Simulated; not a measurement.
# Ge₄Si: geometry relaxation (part 1 of 2)

Ge₄Si (slab, 5 atoms in the cell), computed with DFT LDA, scalar-relativistic, plane waves, PAW, PAW set soft_1, no spin polarisation.

The structure derives from an entry of the Crystallography Open Database. The input holds or restrains some coordinates. Figures and captions count atoms from 1; the log counts them from 0 in places.

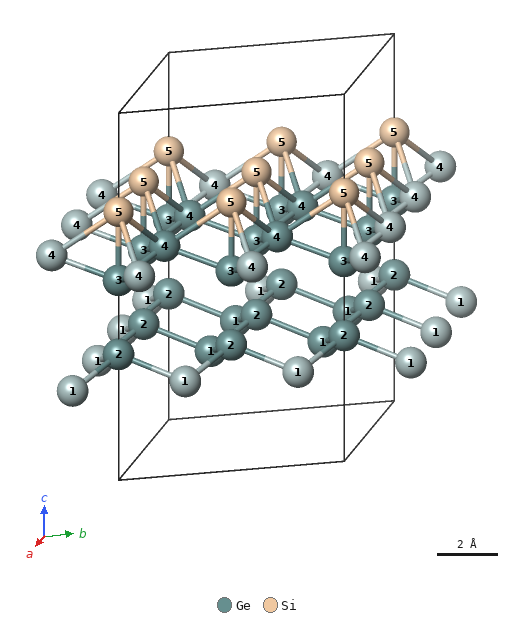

*The input geometry (ball-and-stick view of the 2 × 2 repeat of the cell, with the vacuum cut short, seen slightly off an axis; neighbours outside the cell are drawn fainter; atoms are numbered from 1 in the order of the input). An atom can appear more than once, as a periodic image.*

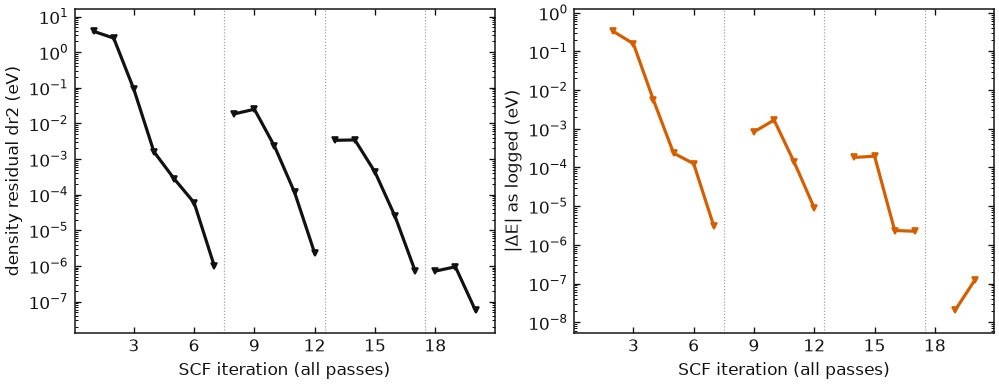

*Convergence of the self-consistent field: density residual dr2 and size of the energy change against the SCF iteration. The dotted lines part the SCF passes of the relaxation: geometry steps, rejected trials and re-solves on a re-selected basis.*

The passes take 7, 5, 5 and 3 iterations.

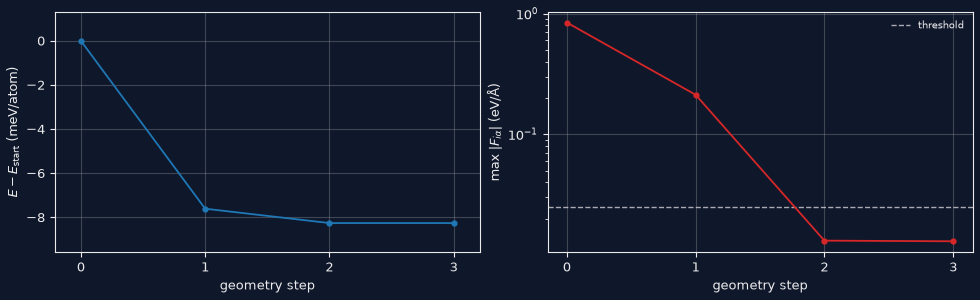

*Progress of the restrained relaxation, step by step (the first geometry is step 0 here and step 1 in the log).*

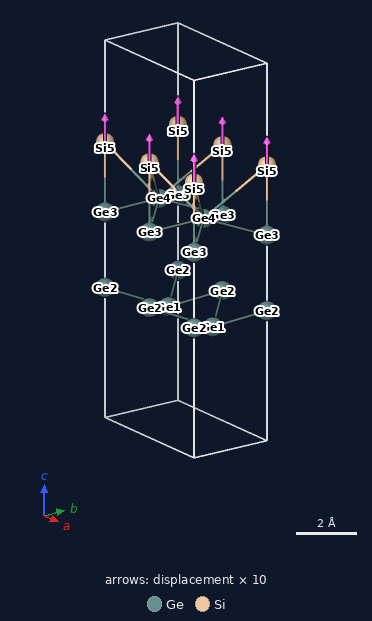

*The starting structure with the displacements as pink arrows, magnified 10 times (ball-and-stick view of the 2 × 1 repeat of the cell, with the vacuum cut short, seen slightly off an axis).*

After 3 geometry steps the energy has fallen by 8.3 meV per atom. Largest force component left free by the constraints: 0.84 eV/Å at the start, 0.013 eV/Å at the end. The largest move is that of Si5, 0.10 Å. Ge stays in place. The cell stays as it was. Among the contacts that change: Ge3–Si5 2.380 → 2.484 Å, Ge4–Si5 2.825 → 2.887 Å. Among the angles that change: Ge4–Si5–Ge4 89.4° → 87.0°, Si5–Ge4–Si5 89.4° → 87.0°. (Atoms are counted from 1 in the order of the input.)

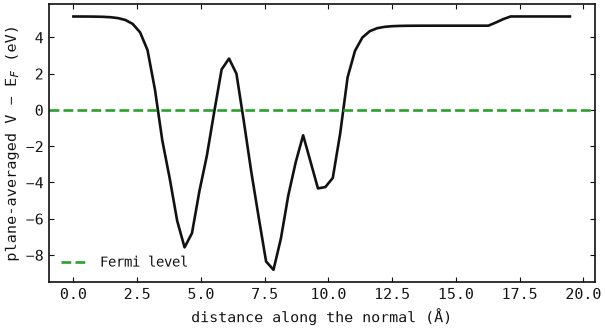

*Plane average of the electrostatic potential energy of an electron across the cell, from the Fermi level.*

The vacuum level lies 4.65 eV above the Fermi level on the upper side and 5.15 eV on the lower.

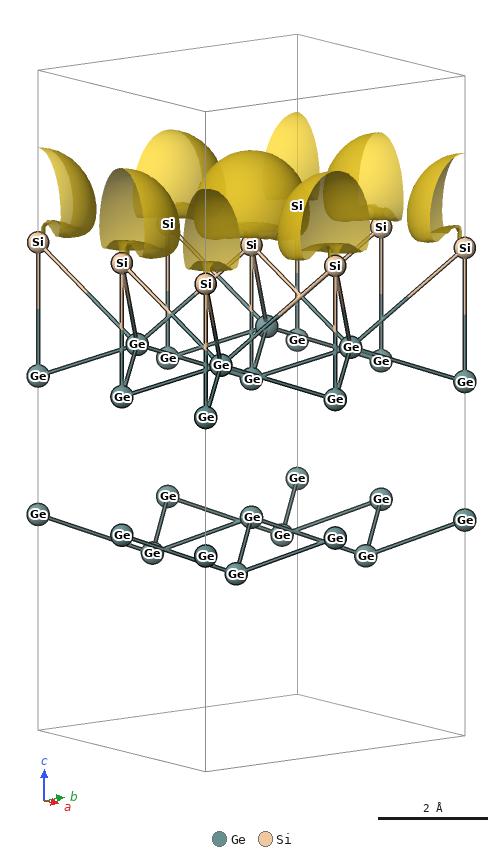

*Isosurface of the electron localisation function at 0.85 (yellow), seen slightly off an axis. Core shells and regions of very low density are left out. Sticks mark near contacts.*

Values along some short contacts: Ge–Ge (2.41 Å): the ELF peaks at about 0.65 between the atoms. Si–Ge (2.48 Å): the ELF is about 0.60 at the midpoint. The fields are those of the smooth PAW valence density.

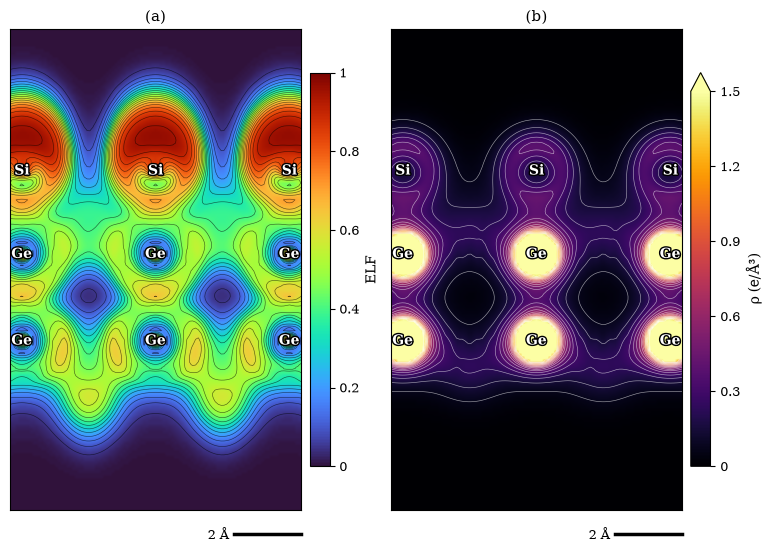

*(a) electron localisation function; (b) valence pseudo-density on the (010) plane of the calculation cell, a cut from vacuum to vacuum.*

The section cuts through Ge and Si sites. Si–Ge (2.48 Å): ρ is about 0.4 e/Å³ halfway; the ELF is about 0.60 at the midpoint. The density dies away to nearly zero in the vacuum. The strong features right at Ge lie inside the PAW spheres (semicore, d or f shells) and say nothing about bonding.

These pictures come from the run below.

### Input
```yaml
crystal:
  lattice:
    - [3.9749475856, 0.0, 0.0]
    - [-1.9874737928, 3.4424055879, 0.0]
    - [0.0, 0.0, 19.6181517136]
  atoms:
    - { symbol: Ge, position: [0.3333333333, 0.6666666667, 0.2038928059] }
    - { symbol: Ge, position: [0.0, 0.0, 0.2452515838] }
    - { symbol: Ge, position: [0.0, 0.0, 0.376488145] }
    - { symbol: Ge, position: [0.6666666667, 0.3333333333, 0.413808183] }
    - { symbol: Si, position: [1.0, 1.0, 0.4978088947] }
basis:
  ecutwfc: 420
kpoints:
  mp_grid: { grid: [9, 9, 1] }
hamiltonian:
  xc: lda
  pseudopotentials: { kind: paw, paw: { folder: soft_1 } }
scf:
  occupations: { method: gaussian, width: 0.1 }
output:
  forces: true
  eigenvalues: true
  write_density: true
  write_potential: true
  elf: true
  volumetric_format: npy
relax:
  adjacent_minimum: "off"
  f_tol: 0.025
  max_steps: 16
  constraints: [{ sites: [0, 1, 2, 3] }, { sites: [4], fix: xy }]
efield:
  axis: 3
  dipole_correction: true
  ramp_width: 0.04
```

Launched with:
```bash
dft run input.yaml --threads 2 --pin off --max-ram 6144MiB --backend cpu --events-out ev --progress --plain --runs-dir out
```

### Output
```
Warning: [file] the record states the generating functional pbe (its physics header spells it `PBE`), which answers neither for hamiltonian.xc's functional nor for the lda family's — results may be inconsistent (PPs are generated against a specific XC)
Warning: [file] the record states the generating functional pbe (its physics header spells it `PBE`), which answers neither for hamiltonian.xc's functional nor for the lda family's — results may be inconsistent (PPs are generated against a specific XC)
Engine: dft, aarch64-unknown-linux-gnu
Pseudopotentials: kind: paw
Pseudopotential: Ge, paw, valence charge 14, recommended cutoff 420 eV (normal), [file]
Pseudopotential: Si, paw, valence charge 4, recommended cutoff 420 eV (normal), [file]
Functional definition: SPW92
  exchange = slater_x
  correlation = pw_c
Crystal: 5 atoms, lattice volume = 268.443 Å³
Basis set: ecut = 420 eV, 5309 PW (Γ)
Bands: 36, of which v1, the nominal top of the filled ones, is band 30 counted from 1 (29 counted from 0)
Symmetry: 6 space group operations
Space group: P3m1 (ITA 156), of the structure as read, at distance tolerance 6.5e-5 Å
k-points: 12 of 81 (time reversal used)
Non-local potential: Ge, projectors of the file, l = 0: 2, l = 1: 2, l = 2: 3, l = 3: 1
Non-local potential: Si, projectors of the file, l = 0: 2, l = 1: 2, l = 2: 1
PAW form: soft (Blöchl's): semilocal exchange-correlation on the pseudo side does not see the compensation charge
PAW frozen core: Ge, regenerated for the run's functional, and the local potential with it (the file was generated under x = pbe(κ = 0.804, μ = 0.2195149727645171), c = pbe(β = 0.06672455060314922))
PAW frozen core: Si, regenerated for the run's functional, and the local potential with it (the file was generated under x = pbe(κ = 0.804, μ = 0.2195149727645171), c = pbe(β = 0.06672455060314922))
PAW one-centre angular grid: Ge, 590 points (default); XC on 64 Gauss nodes
PAW one-centre angular grid: Si, 110 points (default); XC on 64 Gauss nodes
Initial density: superposition of atomic densities (neutral atoms: chi_scale 0, normalization atom)
Initial wavefunctions: pseudopotential atomic-orbital guess
Functional: x = slater, c = lda
SCF iter   1: F=—  HF=-17468.519167 eV  |F-HF|=—  |Δ(HF+E_count)|=         —  Δρ=1.90e-2  dr2=3.84e0  ethr=3.10e-3  p=-0.000 e·Å  D=-6.64e-7 V/Å  ΔV_dip=0.00 eV  dr2_dipole=1.34e0  V_vac-E_F(+/−)=6.16/6.16 eV  ⟨swp⟩=7.1  Hψ=1863  notcnv=0
efield: sawtooth ramp at fractional position 0.8309 (placed from the atoms, in the widest stretch of the axis that holds none; the zero of the levels goes with the place), width 0.0400; the density the first Hamiltonian is built on has a dipole p = -0.000 e·Å; the dipole correction subtracts the counter field D = -6.64e-7 V/Å, which shifts the + side's vacuum level by +0.00 eV against the − side's; the planar-averaged density in the ramp window peaks in size at 9.4e-7 e/Å³
preconditioner: auto → LDOS  [insulator: Δε(μ)=0.196 eV  Ē_g=20.717 eV  σ=0.100 eV  W_gap=0.52  n_scr=54 (ndim 8)  ℏωp=17.6 eV  f_vac=0.527  D(μ)=2.11/eV (n_scr^D=6)  ε∞_Penn≈1.7  β→1.0]
SCF iter   2: F=—  HF=-17468.188529 eV  |F-HF|=—  |Δ(HF+E_count)|=   3.31e-1  Δρ=8.75e-3  dr2=2.48e0  ethr=3.10e-3  p=0.098 e·Å  D=6.60e-2 V/Å  ΔV_dip=-1.29 eV  dr2_dipole=1.31e0  V_vac-E_F(+/−)=4.11/5.41 eV  ⟨swp⟩=3.1  Hψ=732  notcnv=0  defer=16
SCF iter   3: F=—  HF=-17468.030730 eV  |F-HF|=—  |Δ(HF+E_count)|=   1.58e-1  Δρ=2.08e-3  dr2=9.16e-2  ethr=3.10e-3  p=0.029 e·Å  D=1.93e-2 V/Å  ΔV_dip=-0.38 eV  dr2_dipole=3.88e-2  V_vac-E_F(+/−)=5.02/5.40 eV  ⟨swp⟩=2.8  Hψ=574  notcnv=0  defer=14
SCF iter   4: F=—  HF=-17468.025226 eV  |F-HF|=—  |Δ(HF+E_count)|=   5.50e-3  Δρ=5.34e-4  dr2=1.61e-3  ethr=1.53e-4  p=0.035 e·Å  D=2.36e-2 V/Å  ΔV_dip=-0.46 eV  dr2_dipole=2.19e-4  V_vac-E_F(+/−)=4.84/5.31 eV  ⟨swp⟩=1.7  Hψ=461  notcnv=0  defer=14
SCF iter   5: F=—  HF=-17468.024992 eV  |F-HF|=—  |Δ(HF+E_count)|=   2.34e-4  Δρ=2.43e-4  dr2=2.83e-4  ethr=2.68e-6  p=0.036 e·Å  D=2.42e-2 V/Å  ΔV_dip=-0.47 eV  dr2_dipole=9.10e-6  V_vac-E_F(+/−)=4.82/5.29 eV  ⟨swp⟩=2.4  Hψ=841  notcnv=0  defer=14
SCF iter   6: F=—  HF=-17468.024866 eV  |F-HF|=—  |Δ(HF+E_count)|=   1.26e-4  Δρ=6.27e-5  dr2=5.98e-5  ethr=4.72e-7  p=0.035 e·Å  D=2.37e-2 V/Å  ΔV_dip=-0.47 eV  dr2_dipole=2.52e-5  V_vac-E_F(+/−)=4.82/5.28 eV  ⟨swp⟩=2.5  Hψ=804  notcnv=0  defer=14
SCF iter   7: F=-17468.024863 eV  HF=-17468.024863 eV  |F-HF|=9.36e-8  |Δ(HF+E_count)|=   3.04e-6  Δρ=1.72e-5  dr2=1.02e-6  ethr=2.60e-8  p=0.035 e·Å  D=2.34e-2 V/Å  ΔV_dip=-0.46 eV  dr2_dipole=8.36e-8  V_vac-E_F(+/−)=4.82/5.28 eV  ⟨swp⟩=21.7  Hψ=4559  notcnv=0
SCF 1 converged in 7 iterations: F = -17468.024863 eV  dr2 = 1.02e-6
  greatest PAW one-centre occupation: 0.998 electrons in one spin orbital (limit 2), on the Ge atom at site 2 (counted from 0), in its partial waves of l = 2
relax step   1: F+E_penalty+E_count = -17468.02486288 eV  Δ(F+E_penalty+E_count) = +0.000e0 eV  max|allowed force component| = 8.425e-1 eV/Å  Δτ_max = 0.0000 Å  (7 SCF iters, dr2 threshold 1.56e-5 eV, accepted)
Initial density: handed on by an earlier stage of this run
Initial wavefunctions: those handed on with the density
iter 1 solved again at ethr=2.99e-5 eV; its pass at ethr=3.10e-3 eV (dr2=1.79e-2 eV) is discarded
```

The LDA relaxation behind this (5 atoms in its input) took 23 s (wall time) on 2 threads of Arm Neoverse V1, with a peak memory of 0.46 GiB. The host was shared with other jobs. The program was a development build.
